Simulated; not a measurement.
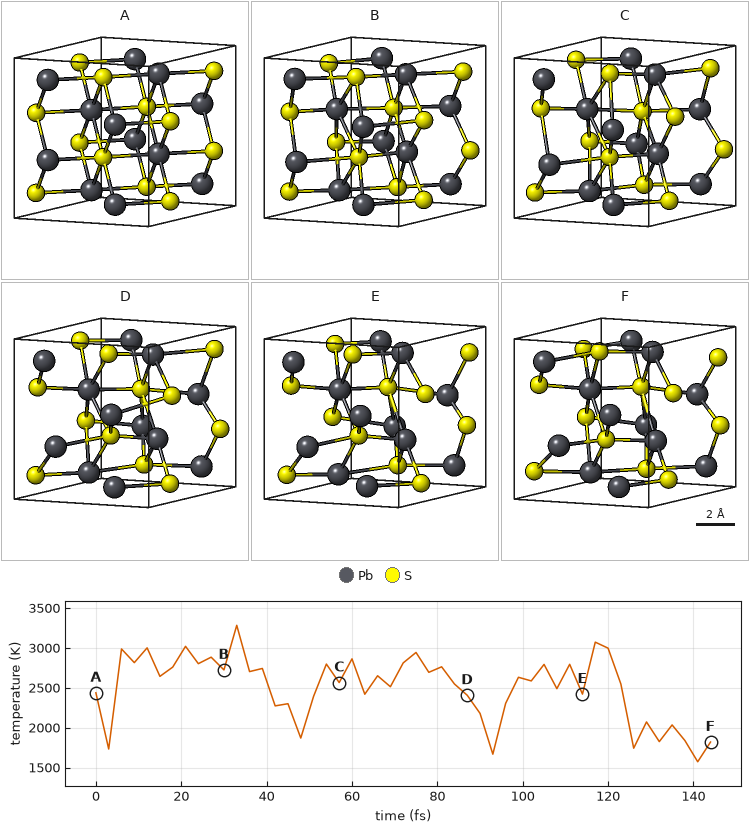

First-principles dynamics of a 16-atom cell of PbS (set up in Pnma), 144 fs long. Frames (A at 0 fs, B at 30 fs, C at 57 fs, D at 87 fs, E at 114 fs, F at 144 fs) and the history of the run. Style: ball-and-stick. Shown: the simulation cell, from a free direction. Bonds to atoms that aren't drawn are left out.

Theory: DFT PBE+D3(BJ), scalar-relativistic, plane waves, PAW. Run with plane-wave cutoff 420 eV; k-point mesh 2 × 2 × 2; Fermi-Dirac smearing 0.224 eV; volume 1.1 times that of the reference cell; Langevin thermostat (NVT); set temperature 2600 K; time step 3 fs; friction 0.05 per fs.

> What do the frames and curves show?

Root-mean-square distances from the starting positions over the second half, with the common drift of all atoms taken out: S 0.44 Å, Pb 0.41 Å. The run lasts only 144 fs, too short to tell vibration from diffusion. The mean temperature in the second half is 2383 K (standard deviation 441 K). The potential energy still changes at the end, so equilibrium isn't shown. The potential energy in the second half lies on average 184 meV per atom above the first frame. The mean pressure there is 0.9 GPa.

Run time: the PBE+D3(BJ) dynamics run behind this (16 atoms in its input) needed 2 min (wall time) on 4 threads (processor not recorded). Launch command: `dft run input.yaml --threads 4 --pin off --max-ram 5120MiB --backend cpu --events-out ev --progress --plain --runs-dir out`. The program was a development build.
